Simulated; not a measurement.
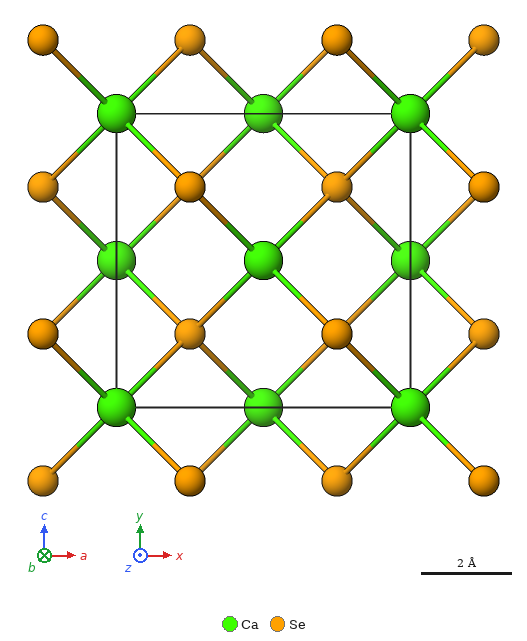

Energy scan for crystalline CaSe (F-43m), in which the cell is strained in shear in the xy plane, with the atoms kept at their fractional coordinates. x, y and z are the Cartesian axes of the input. The picture shows the reference cell. Style: ball-and-stick. Shown: the conventional cell (4 times the calculation's cell), along the b axis. Lengths and directions refer to the drawn axes.

Method: DFT PBE, scalar-relativistic, plane waves, PAW. Settings: plane-wave cutoff 420 eV; k-point mesh 6 × 6 × 6; occupations gaussian; smearing width 0.05 eV; no spin polarisation. Energies (free energies at the smearing named) are counted from the cell as listed in its source, which wasn't relaxed.

```xyz
2
Lattice="0.0000 3.3000 3.3000 3.3000 0.0000 3.3000 3.3000 3.3000 0.0000" Properties=species:S:1:pos:R:3 pbc="T T T"
Ca    0.0000    0.0000    0.0000
Se    4.9500    4.9500    4.9500
```

> Predict the energy profile (the strain: −0.1000, −0.0750, −0.0500, −0.0250, 0.0000, 0.0250, 0.0500, 0.0750, 0.0875, 0.1000).

| engineering shear strain | ΔE (meV/atom) |
| --- | --- |
| −0.1000 | 28.8 |
| −0.0750 | 16.1 |
| −0.0500 | 7.1 |
| −0.0250 | 1.8 |
| 0.0000 | 0.0 |
| 0.0250 | 1.8 |
| 0.0500 | 7.1 |
| 0.0750 | 16.1 |
| 0.0875 | 22.0 |
| 0.1000 | 28.8 |

Points that are alike by symmetry were computed once.

The lowest computed point lies at the strain 0.00 (0.0 meV/atom). At the ends of the scan the energy is 28.8 meV/atom (−0.10) and 28.8 meV/atom (0.10). The distortion takes the space group from F-43m to Imm2. At the strain −0.10 the cell of the drawing goes a 6.600 → 6.608 Å, c 6.600 → 6.608 Å, β 90.0° → 95.7°.

The computed profile (hollow markers are points alike by symmetry):

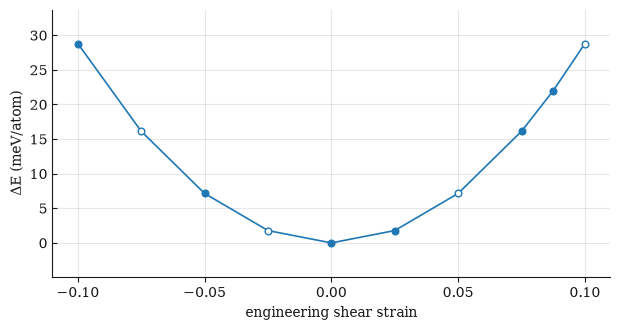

Timing: 6 of the runs behind this (PBE single point; inputs of 2 atoms) took 2.2 to 7.7 s of wall time each (median 5.8 s), on one thread (processor not recorded). Launch command: `dft run input.yaml --threads 1 --pin off --max-ram 1228MiB --backend cpu --events-out ev --progress --plain --runs-dir out`. The program was a development build.
